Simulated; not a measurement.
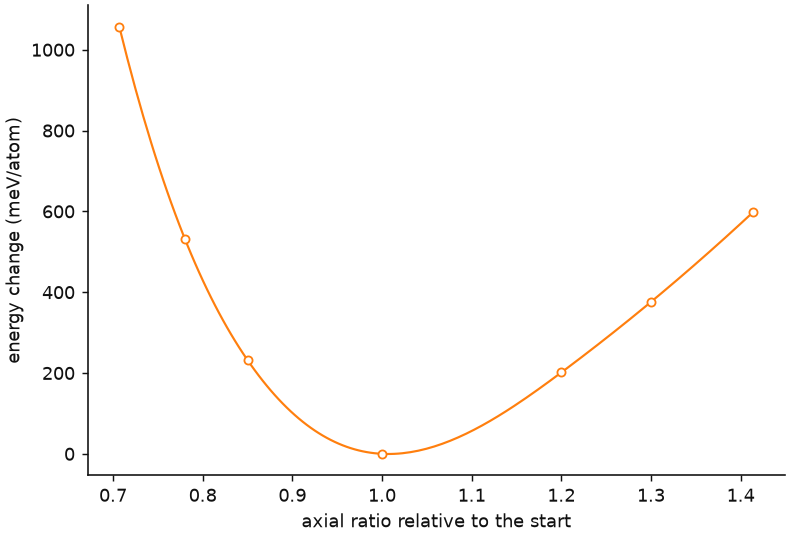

Plotted: energy change against relative axial ratio for SnSe, space group Fm-3m (No. 225).

Cell as given: a = 4.167 Å, b = 4.167 Å, c = 4.167 Å, α = 60.00°, β = 60.00°, γ = 60.00°; 2 atoms.

How it was computed, with an electronic-structure code: deformation of a crystal at fixed volume, lengths along the axis scaled against those across it, fractional coordinates fixed, by plane-wave density functional theory with PAW datasets, free energies less that of the undisturbed cell; scalar-relativistic. Level: LDA, no spin polarisation.

wave cutoff 420 eV; k mesh 10×10×10; occupations Gaussian; smearing width 0.05 eV; k shift (0, 0, 0) (mesh steps); start relaxed; path tetragonal; axis direction (0, 0, 1) (Cartesian unit vector).

Tabulate the plotted points.

```
axial ratio relative to the start  energy change (meV/atom)
                            0.707                      1057
                            0.780                       533
                            0.850                       232
                            1.000                         0
                            1.200                       201
                            1.300                       376
                            1.414                       598
```

Note: gap closes along the scan on a mesh chosen for the insulator.

Time and hardware: 7 of the runs behind this (LDA single point; inputs of 2 atoms) took 7.9 to 15 s of wall time each (median 13 s), on one thread of Intel Xeon at 2.5 GHz (Skylake/Cascade Lake). Launch command: `dft run input.yaml --threads 1 --pin off --max-ram 2560MiB --backend cpu --events-out ev --progress --plain --runs-dir out`. The hosts were shared, so the times are rough. The program was a development build.
